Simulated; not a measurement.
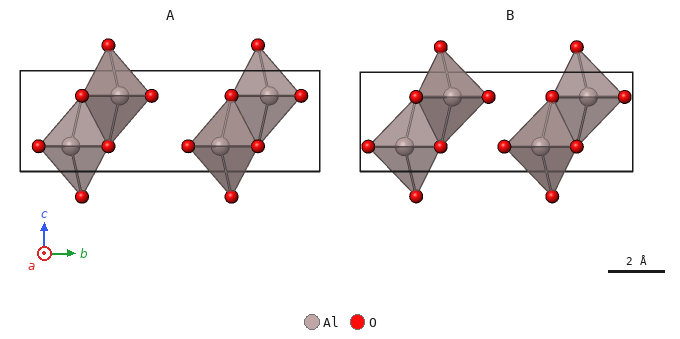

Two geometries of crystalline AlO₂ (set up in Cmcm), drawn at one scale. One is the start of a relaxation, the other its converged end. A polyhedral model of the conventional cell (2 times the calculation's cell), seen along the a axis. Lengths and directions refer to the drawn axes.

Theory: Kohn-Sham DFT of a periodic cell, r2SCAN, built-in PAW. Set-up: plane-wave cutoff 500 eV; k-point mesh 9 × 9 × 7; occupations fermi-dirac; smearing width 0.05 eV; no spin polarisation; cell and atoms relaxed; force threshold 0.01 eV/Å; at most 40 steps.

### Which geometry has the lower energy?

Structure B is the relaxed one. The run lets cell and atoms move. The largest moves relative to the cell, 0.32 Å, are those of O atoms. By element the largest moves are O 0.32 Å, Al 0.06 Å. The drawn cell changes as follows: a 2.976 → 2.904 Å (−2.4 %), b 10.806 → 9.831 Å (−9.0 %), c 3.647 → 3.592 Å (−1.5 %); the volume changes by −12.6 %. Some distances before and after: Al–O 1.885 → 1.957 Å, Al–O 2.017 → 1.953 Å, Al–O 1.868 → 1.844 Å. Among the angles between lasting bonds that change: O–Al–O 104.3° → 95.8°, Al–O–Al 104.3° → 95.8°, O–Al–O 175.4° → 179.9°. The space group stays Cmcm (No. 63). The energy falls by 165 meV per atom in 8 accepted moves (11 points after the start). Largest force component: 0.79 eV/Å at the start, 0.0013 eV/Å at the end. Pressure: −7.40 GPa at the start and −0.01 GPa at the end. The line search rejected the trial step at point 7 of the run, counted from 0. At 2 points the geometry stayed and the basis and grid were re-selected for the new cell (energy shift of 0.8 meV per atom at most each time).

Time and hardware: a run of the r2SCAN cell relaxation behind this (6 atoms in its input) needed 1.8 min on 2 threads of Arm Neoverse V2, with a peak memory of 0.68 GiB. Command: `dft run input.yaml --threads 2 --pin off --max-ram 5632MiB --backend cpu --events-out ev --progress --plain --runs-dir out`. The host was shared, so the time is rough. The program was a development build.
